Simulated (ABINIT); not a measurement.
## Optical-spectrum calculation, with input and output: Ge (part 1 of 2)

- system: Ge (Imma, 2 atoms in the cell)
- method: Kohn-Sham DFT of a periodic cell, PBEsol, PseudoDojo NC SR PBEsol v0.4.1 standard, no spin polarisation (ABINIT 10.8.3)

The structure derives from a Materials Project entry.

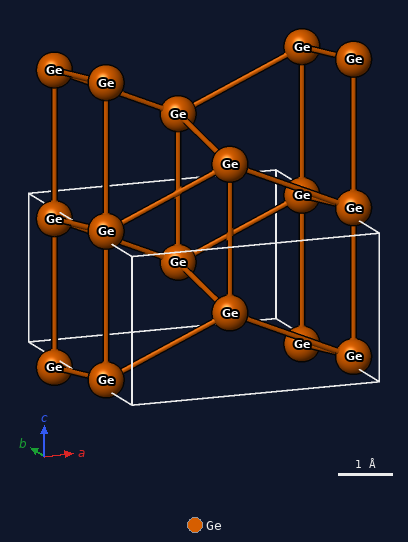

**Figure 1.** The structure (ball-and-stick view of the cell 2 times as large as that of the calculation, set on its symmetry axes, repeated 1 × 1 × 2, seen slightly off an axis). An atom can appear more than once, as a periodic image.

Input file
```
ndtset 3

pp_dirpath "./"
pseudos "Ge.upf"

acell 3.9142557597 3.9142557597 3.9142557597 Angstrom
rprim
    -0.6376430548     0.6772329563     0.3671060575
     0.6376430548    -0.6772329563     0.3671060575
     0.6376430548     0.6772329563    -0.3671060575
ntypat 1
znucl 32
natom 2
typat 1 1
chkprim 0
chksymtnons 0
tolsym 1.0e-6
xred
   0.3140570000   0.0640570000            1/4
   0.6859430000   0.9359430000            3/4

ecut 35.0

ngkpt 12 12 12
nshiftk 1
shiftk 0.0 0.0 0.0
istwfk *1

ixc -116133

occopt 3
tsmear 0.00183747

nstep 80

iomode 3
prteig 0
prtebands 0

nband1 18
tolvrs1 1.0e-12
prtden1 1
prtwf1 0
kptopt1 1

iscf2 -3
getden2 1
nband2 26
nbdbuf2 4
tolwfr2 1.0e-12
nstep2 120
prtden2 0
kptopt2 1

optdriver3 8
wfk_task3 "wfk_optics_fullbz"
getwfk3 2
nband3 22
kptopt3 1
prtevk3 1
inclvkb3 2
```

File optic.abi
```
&FILES
 ddkfile_1 = 'runo_DS3_1_EVK.nc',
 ddkfile_2 = 'runo_DS3_2_EVK.nc',
 ddkfile_3 = 'runo_DS3_3_EVK.nc',
 wfkfile = 'runo_DS3_WFK.nc'
/
&PARAMETERS
 broadening = 0.007350,
 domega = 0.002,
 maxomega = 0.8,
 scissor = 0.000000,
 tolerance = 0.002
/
&COMPUTATIONS
 num_lin_comp = 3,
 lin_comp = 11,22,33,
 num_nonlin_comp = 0
/
```

Machine: 4 threads of AMD EPYC (Zen 5), 32 GiB of memory available, shared host.

Run as:
```bash
mpirun --bind-to none -np 4 abinit run.abi > log 2>&1
optic optic.abi > optic.log 2>&1
```

Log
```
.Version 10.8.3 of ABINIT
 DATASET    1 : space group Im m a (# 74); Bravais oI (body-center ortho.)
================================================================================
 Values of the parameters that define the memory need for DATASET  1.
     intxc =       0    ionmov =       0      iscf =       7    lmnmax =       6
     lnmax =       6     mgfft =      40  mpssoang =       3    mqgrid =    3001
     natom =       2  nloc_mem =       1    nspden =       1   nspinor =       1
    nsppol =       1      nsym =       8    n1xccc =    2501    ntypat =       1
    occopt =       3   xclevel =       2
       mpw =        2578          nfft =       64000          nkpt =         280
================================================================================
================================================================================

 DATASET    2 : space group Im m a (# 74); Bravais oI (body-center ortho.)
================================================================================
 Values of the parameters that define the memory need for DATASET  2.
     intxc =       0    ionmov =       0      iscf =      -3    lmnmax =       6
     lnmax =       6     mgfft =      40  mpssoang =       3    mqgrid =    3001
     natom =       2  nloc_mem =       1    nspden =       1   nspinor =       1
    nsppol =       1      nsym =       8    n1xccc =    2501    ntypat =       1
    occopt =       3   xclevel =       2
       mpw =        2578          nfft =       64000          nkpt =         280
================================================================================
================================================================================

 DATASET    3 : space group Im m a (# 74); Bravais oI (body-center ortho.)
================================================================================
 Values of the parameters that define the memory need for DATASET  3.
     intxc =       0    ionmov =       0      iscf =       7    lmnmax =       6
     lnmax =       6     mgfft =      40  mpssoang =       3    mqgrid =    3001
     natom =       2  nloc_mem =       1    nspden =       1   nspinor =       1
    nsppol =       1      nsym =       8    n1xccc =    2501    ntypat =       1
    occopt =       3   xclevel =       2
       mpw =        2578          nfft =       64000          nkpt =         280
================================================================================
================================================================================

--------------------------------------------------------------------------------
------------- Echo of variables that govern the present computation ------------
--------------------------------------------------------------------------------
 -outvars: echo values of preprocessed input variables --------
            acell      7.3968713726E+00  7.3968713726E+00  7.3968713726E+00 Bohr
              amu      7.26100000E+01
          chkprim           0
      chksymtnons           0
             ecut      3.50000000E+01 Hartree
           getden1          0
           getden2          1
           getden3          0
           getwfk1          0
           getwfk2          0
           getwfk3          2
             iscf1          7
             iscf2         -3
             iscf3          7
                       outvar_i_n : Printing only first  50 k-points.
              ixc     -116133
           jdtset        1    2    3
                       outvar_i_n : Printing only first  50 k-points.
         kptrlatt       12    0    0      0   12    0      0    0   12
          kptrlen      6.51704709E+01
            natom           2
            nband1         18
            nband2         26
            nband3         22
           nbdbuf1          0
           nbdbuf2          4
           nbdbuf3          0
           ndtset           3
            ngfft          40      40      40
             nkpt         280
            nstep1         80
            nstep2        120
            nstep3         80
             nsym           8
           ntypat           1
                       prtocc : prtvol=0, do not print more k-points.
                       prtocc : prtvol=0, do not print more k-points.
                       prtocc : prtvol=0, do not print more k-points.
           occopt           3
        optdriver1          0
        optdriver2          0
        optdriver3          8
           prtden1          1
           prtden2          0
           prtden3          1
        prtebands           0
           prteig           0
           prtevk1          0
           prtevk2          0
           prtevk3          1
            prtwf1          0
            prtwf2          1
            prtwf3          1
            rprim     -6.3764305480E-01  6.7723295630E-01  3.6710605750E-01
                       6.3764305480E-01 -6.7723295630E-01  3.6710605750E-01
                       6.3764305480E-01  6.7723295630E-01 -3.6710605750E-01
          spgroup          74
           tolsym      1.00000000E-06
           tolvrs1     1.00000000E-12
           tolvrs2     0.00000000E+00
           tolvrs3     0.00000000E+00
           tolwfr1     0.00000000E+00
           tolwfr2     1.00000000E-12
           tolwfr3     0.00000000E+00
           tsmear      1.83747000E-03 Hartree
            typat      1  1
         wfk_task1          0
         wfk_task2          0
         wfk_task3          7
                       outvars : Printing only first  50 k-points.
           xangst      9.6451717972E-17  1.3254314999E+00  1.8409302796E-01
                       2.4958979999E+00  1.3254314999E+00  1.2528539720E+00
            xcart      1.8226733134E-16  2.5047025335E+00  3.4788540453E-01
                       4.7165636580E+00  2.5047025335E+00  2.3675508829E+00
             xred      3.1405700000E-01  6.4057000000E-02  2.5000000000E-01
                       6.8594300000E-01  9.3594300000E-01  7.5000000000E-01
            znucl       32.00000

================================================================================

 chkinp: Checking input parameters for consistency, jdtset=   1.

 chkinp: Checking input parameters for consistency, jdtset=   2.

 chkinp: Checking input parameters for consistency, jdtset=   3.

================================================================================
== DATASET  1 ==================================================================

--- !DatasetInfo
iteration_state: {dtset: 1, }
dimensions: {natom: 2, nkpt: 280, mband: 18, nsppol: 1, nspinor: 1, nspden: 1, mpw: 2578, }
cutoff_energies: {ecut:  35.0, pawecutdg:  -1.0, }
electrons: {nelect:   2.80000000E+01, charge:   0.00000000E+00, occopt:   3.00000000E+00, tsmear:   1.83747000E-03, }
meta: {optdriver: 0, ionmov: 0, optcell: 0, iscf: 7, paral_kgb: 0, }
...

 Real(R)+Recip(G) space primitive vectors, cartesian coordinates (Bohr,Bohr^-1):
 R(1)= -4.7165637  5.0094051  2.7154363  G(1)=  0.0000000  0.0998123  0.1841325
 R(2)=  4.7165637 -5.0094051  2.7154363  G(2)=  0.1060094  0.0000000  0.1841325
 R(3)=  4.7165637  5.0094051 -2.7154363  G(3)=  0.1060094  0.0998123  0.0000000
 Unit cell volume ucvol=  2.5663238E+02 bohr^3
 Angles (23,13,12)=  1.00767417E+02  9.47444139E+01  1.36925499E+02 degrees

 getcut: wavevector=  0.0000  0.0000  0.0000  ngfft=  40  40  40
         ecut(hartree)=     35.000   => boxcut(ratio)=   2.03196

--- Pseudopotential description ------------------------------------------------
- pspini: atom type   1  psp file is ./Ge.upf
  32.00000  14.00000  180301                  znucl, zion, pspdat
12 -116133 2 -1 1560                          pspcod,pspxc,lmax,lloc,mmax
     nproj     2     2     2

   1.72858076E+03                                ecore*ucvol(ha*bohr**3)
--------------------------------------------------------------------------------

================================================================================

--- !BeginCycle
iteration_state: {dtset: 1, }
solver: {iscf: 7, nstep: 80, nline: 4, wfoptalg: 0, }
tolerances: {tolvrs: 1.00E-12, }
...

     iter   Etot(hartree)      deltaE(h)  residm     vres2
 ETOT  1  -177.08686785184    -1.771E+02 9.783E-01 4.481E+01
 ETOT  2  -178.38308161176    -1.296E+00 1.174E-01 3.378E+01
 ETOT  3  -178.38890433722    -5.823E-03 1.910E-02 4.362E+00
 ETOT  4  -178.38950119892    -5.969E-04 1.323E-03 8.460E-01
 ETOT  5  -178.38964397146    -1.428E-04 1.695E-03 4.045E-03
 ETOT  6  -178.38964466251    -6.911E-07 8.739E-04 1.854E-04
 ETOT  7  -178.38964468890    -2.638E-08 4.448E-04 2.754E-05
 ETOT  8  -178.38964469353    -4.630E-09 4.234E-04 2.878E-07
 ETOT  9  -178.38964469358    -5.002E-11 1.805E-04 4.859E-10
 ETOT 10  -178.38964469358    -5.684E-14 1.944E-04 3.347E-13

 At SCF step   10       vres2   =  3.35E-13 < tolvrs=  1.00E-12 =>converged.

 Cartesian components of stress tensor (hartree/bohr^3)
  sigma(1 1)=  1.38250199E-04  sigma(3 2)=  0.00000000E+00
  sigma(2 2)=  1.54045316E-04  sigma(3 1)=  0.00000000E+00
  sigma(3 3)=  1.92567451E-04  sigma(2 1)=  0.00000000E+00
```
